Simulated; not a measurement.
HfS: several calculations on one system

Part 1: Relaxation

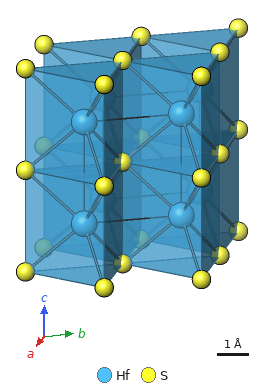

This is the input geometry for a relaxation of a crystal of HfS (set up in P-6m2). Style: polyhedral. Shown: the cell of the calculation, slightly off an axis.

Level of theory: DFT PBEsol, scalar-relativistic, plane waves, PAW.

The input:
```yaml
crystal:
  lattice:
    - [3.3851959966, 0.0, 0.0]
    - [-1.6925979983, 2.9316657298, 0.0]
    - [0.0, 0.0, 3.42923596]
  atoms:
    - { symbol: Hf, position: [0.0, 0.0, 0.0] }
    - { symbol: S, position: [0.66666667, 0.33333333, 0.5] }
basis:
  ecutwfc: 420
kpoints:
  mp_grid: { grid: [12, 12, 12] }
hamiltonian:
  xc: pbesol
scf:
  occupations: { method: gaussian, width: 0.1 }
output:
  forces: true
  stress: true
  eigenvalues: true
relax:
  adjacent_minimum: "off"
  f_tol: 0.005
  max_steps: 80
  cell: { stress_tol: 0.05 }
```

Run as
```bash
dft run input.yaml --threads 1 --pin off --max-ram 2560MiB --backend cpu --events-out ev --progress --plain --runs-dir out
```

### Predict the outcome.

The atoms keep their places relative to the cell (all moves are under 0.005 Å). The drawn cell changes as follows: a = b 3.385 → 3.358 Å (−0.8 %), c 3.429 → 3.407 Å (−0.6 %); the volume changes by −2.2 %. Among the contacts that change: Hf1–Hf1 3.385 → 3.358 Å, Hf1–Hf1 (another image) 3.429 → 3.407 Å, Hf1–S2 2.600 → 2.581 Å. The space group stays P-6m2 (No. 187). Over 3 accepted moves (4 points after the start) the energy falls by 4.2 meV per atom. All forces vanish by symmetry, so only the cell relaxes. Pressure: −3.49 GPa at the start and −0.01 GPa at the end. At 1 point the geometry stayed and the basis and grid were re-selected for the new cell (energy shift of 0.1 meV per atom at most each time).

Part 2: Relaxation

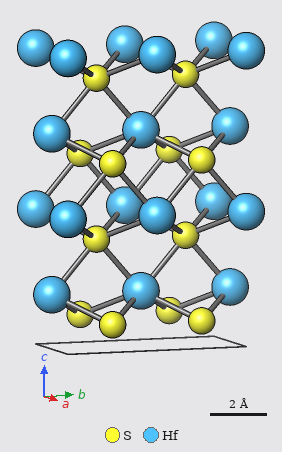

This is the input geometry for a relaxation of a slab of composition HfS (cut from the P-6m2 phase). Style: ball-and-stick. Shown: the 1 × 2 repeat of the cell, outlined in the plane, without the vacuum, slightly off an axis.

Case: (1 0 0) slab, atoms relaxed. The slab is the (1 0 0) face of HfS.

Method: DFT PBEsol, scalar-relativistic, plane waves, PAW.

Input file:
```yaml
crystal:
  lattice:
    - [3.3584261258, 0.0, 0.0]
    - [0.0, 3.4074946551, 0.0]
    - [0.0, 0.0, 24.694941139]
  atoms:
    - { symbol: S, position: [0.0, 0.5, 0.3037059274] }
    - { symbol: Hf, position: [0.5, 0.0, 0.3429647419] }
    - { symbol: S, position: [0.5, 0.5, 0.4214823709] }
    - { symbol: Hf, position: [0.0, 0.0, 0.4607411855] }
    - { symbol: S, position: [0.0, 0.5, 0.5392588145] }
    - { symbol: Hf, position: [0.5, 0.0, 0.5785176291] }
    - { symbol: S, position: [0.5, 0.5, 0.6570352581] }
    - { symbol: Hf, position: [0.0, 0.0, 0.6962940726] }
basis:
  ecutwfc: 420
kpoints:
  mp_grid: { grid: [10, 10, 1] }
hamiltonian:
  xc: pbesol
scf:
  occupations: { method: gaussian, width: 0.1 }
output:
  forces: true
  eigenvalues: true
  write_density: true
  write_potential: true
  elf: true
  volumetric_format: npy
relax:
  adjacent_minimum: "off"
  f_tol: 0.02
  max_steps: 60
efield:
  axis: 3
  dipole_correction: true
  ramp_width: 0.04
```

Launched with:
```bash
dft run input.yaml --threads 1 --pin off --max-ram 2560MiB --backend cpu --events-out ev --progress --plain --runs-dir out
```

Predict the outcome.

Answer. After 3 geometry steps the energy has fallen by 8.0 meV per cell of the calculation. The largest force component goes from 0.34 to 0.0015 eV/Å. S1 moves most relative to the layer's centre: 0.029 Å along the normal (−c). Largest moves by element: S 0.029 Å, Hf 0.027 Å. The cell stays as it was. Among the contacts that change: Hf4–Hf6 3.358 → 3.390 Å, Hf6–Hf8 3.358 → 3.341 Å, Hf6–S7 2.581 → 2.568 Å, Hf2–Hf4 3.358 → 3.348 Å. Cost: 5.9 min on 1 thread of Oxide Virtual Turin-like Processor (Zen 5), with other jobs on the host, peak memory 0.88 GiB.

Part 3: A change

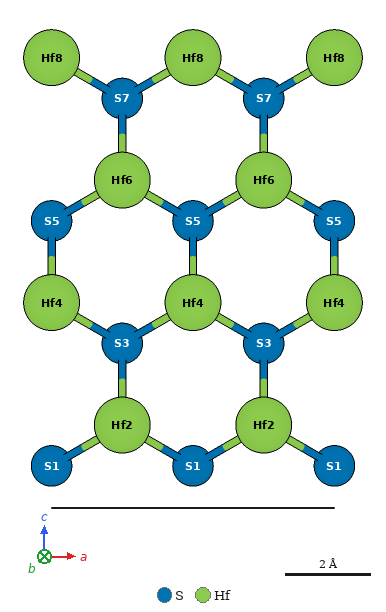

Reference structure: a (1 0 0) slab of HfS as cut from the relaxed bulk. A ball-and-stick model of the 2 × 2 repeat of the cell, outlined in the plane, without the vacuum, seen along the b axis.

The calculation used DFT PBEsol, scalar-relativistic, plane waves, PAW. Settings: plane-wave cutoff 420 eV; occupations gaussian; smearing width 0.1 eV; no spin polarisation. The k-mesh is chosen for each cell (10×10×12, 10×10×1).

The variant: The atoms of the slab are relaxed at the bulk's in-plane cell.

### Predict the response.

The surface energy (mean of the two faces) falls from 1.80 to 1.79 J/m². The top spacing, between the Hf and S planes, goes from 0.97 to 0.97 Å (−0.2 %), the bottom one (S to Hf) from 0.97 to 1.00 Å (+3.2 %). The cell doesn't change. S1 moves most relative to the layer's centre: 0.029 Å along the normal (−c). Largest moves by element: S 0.029 Å, Hf 0.027 Å. Some distances before and after: Hf–S 2.581 → 2.568 to 2.593 Å.
